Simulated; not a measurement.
```xyz
12
Lattice="5.9241 0.0000 0.0000 0.0000 5.9241 0.0000 0.0000 0.0000 6.9747" Properties=species:S:1:pos:R:3 pbc="T T T"
Ge    0.5259    0.5259    0.0000
Ge    2.4361    3.4879    5.2310
Ge    5.3982    5.3982    3.4873
Ge    3.4879    2.4361    1.7437
Ge    1.0171    2.1894    1.7905
Ge    0.7726    3.9791    0.0468
Ge    4.9070    3.7346    5.2778
Ge    5.1514    1.9449    3.5341
Ge    3.9791    0.7726    6.9279
Ge    3.7346    4.9070    1.6969
Ge    1.9449    5.1514    3.4405
Ge    2.1894    1.0171    5.1842
```

Space group P4₃2₁2.

All numbers below come from DFT PBEsol, scalar-relativistic, plane waves, PAW.

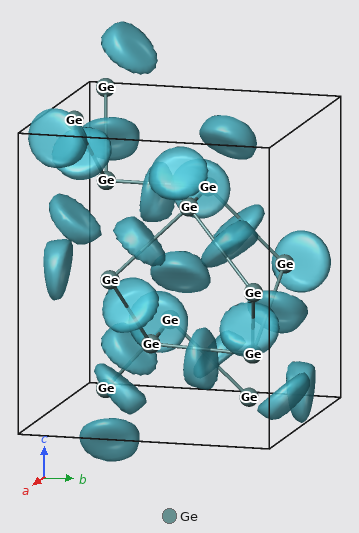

Ge. Isosurface of the electron localisation function at 0.6 (cyan), seen slightly off an axis. Core shells and regions of very low density are left out. Sticks mark near contacts.

Core electrons are frozen (PAW), and the valence fields are smoothed inside the atomic spheres.

What do the ELF domains correspond to?

Answer. At this value the surface marks out 24 regions between bonded Ge–Ge atoms (shared pairs), counted in one cell of 12 atoms. Any copies at cell faces, edges or corners count once. Along the contacts the grid gives the following. Ge–Ge (2.48 Å): the ELF peaks at about 0.75 between the atoms.

Does the calculation give a band gap?

Answer. It is gapped, with a Kohn–Sham gap of 0.45 eV on the k-point mesh (the band edges may lie off the mesh, which would make the gap smaller).

A run of the PBEsol cell relaxation behind this (12 atoms in its input) took 43 s on 4 threads of Intel Xeon 6975P-C (Granite Rapids), with a peak memory of 1.2 GiB. The command was `dft run input.yaml --threads 4 --pin off --max-ram 12288MiB --backend cpu --events-out ev --progress --plain --runs-dir out`. The host was shared with other jobs. The program was a development build.
